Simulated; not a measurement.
Consider VSi2.

Input

```
crystal:
  lattice:
    - [4.5347995798, 0.0, 0.0]
    - [-2.2673997899, 3.9272516372, 0.0]
    - [0.0, 0.0, 6.31890063]
  atoms:
    - { symbol: V, position: [0.0, 0.5, 0.16666667] }
    - { symbol: V, position: [0.5, 0.5, 0.83333333] }
    - { symbol: V, position: [0.5, 0.0, 0.5] }
    - { symbol: Si, position: [0.83750678, 0.67501355, 0.5] }
    - { symbol: Si, position: [0.16249323, 0.83750678, 0.83333333] }
    - { symbol: Si, position: [0.67501355, 0.83750678, 0.16666667] }
    - { symbol: Si, position: [0.16249322, 0.32498645, 0.5] }
    - { symbol: Si, position: [0.83750678, 0.16249322, 0.83333333] }
    - { symbol: Si, position: [0.32498645, 0.16249323, 0.16666667] }
scf:
  occupations: { method: methfessel_paxton, width: 0.1 }
output:
  forces: true
  stress: true
  eigenvalues: true
  write_density: true
  write_potential: true
  elf: true
  volumetric_format: npy
kpoints:
  mp_grid: { grid: [12, 12, 8] }
hamiltonian:
  xc: pbe
relax:
  f_tol: 0.01
  adjacent_minimum: "off"
  cell: { stress_tol: 0.05 }
```

Command:

```sh
dft run input.yaml --threads 8 --pin off --max-ram 40960MiB --backend cpu --events-out ev --progress --plain --runs-dir out
```

Below, planes, directions and counts refer to the conventional cell (a = 4.57 Å, b = 4.57 Å, c = 6.36 Å, α = 90.00°, β = 90.00°, γ = 120.00°).

The fields are those of the run's last geometry, not of the input's.

Space group P6₂22; a cell that goes back to a database of computed crystals (as listed there, or changed since), not necessarily the ambient phase; computed without spin polarisation.

Level of theory: DFT PBE, scalar-relativistic, plane waves, PAW.

What can the converged valence pseudo-density and electron localisation function tell about the bonding?

Answer. V–Si (2.62 Å): ρ at the midpoint is about 0.32 e/Å³; the ELF peaks at about 0.75 in the valence shell of Si, 0.9 Å from its nucleus, and is about 0.45 at the midpoint.
V–Si (2.67 Å): ρ at the midpoint is about 0.29 e/Å³; the ELF peaks at about 0.70 in the valence shell of Si, 0.9 Å from its nucleus, and is about 0.40 at the midpoint.

Metal or insulator at this level of theory?

Answer. It is gapless in this calculation (a metal or semimetal).

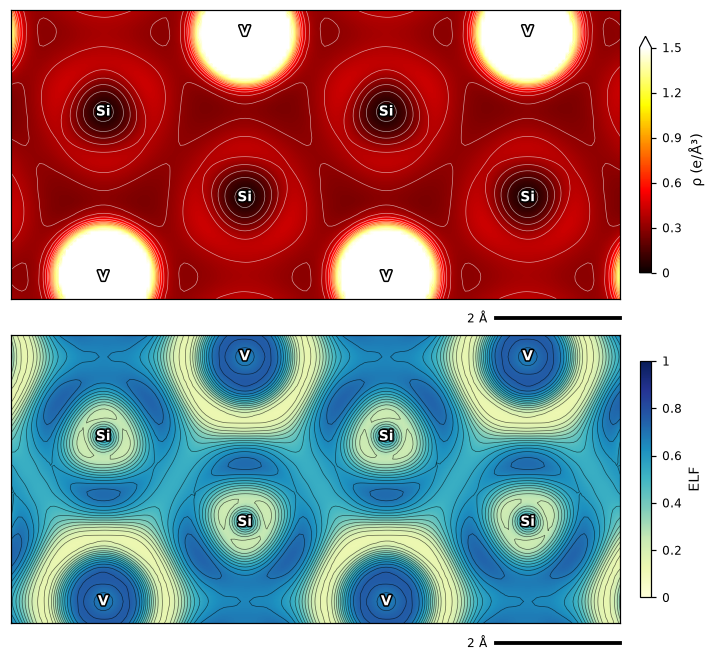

Computed valence pseudo-density and electron localisation function on the (001) plane of the conventional cell, in this order. 

Timing: a run of the PBE cell relaxation behind this (9 atoms in its input) took 25 s (wall time) on 8 threads of Intel Xeon Platinum 8175M (Skylake/Cascade Lake), with a peak memory of 0.84 GiB. The host was shared, and the program was a development build.
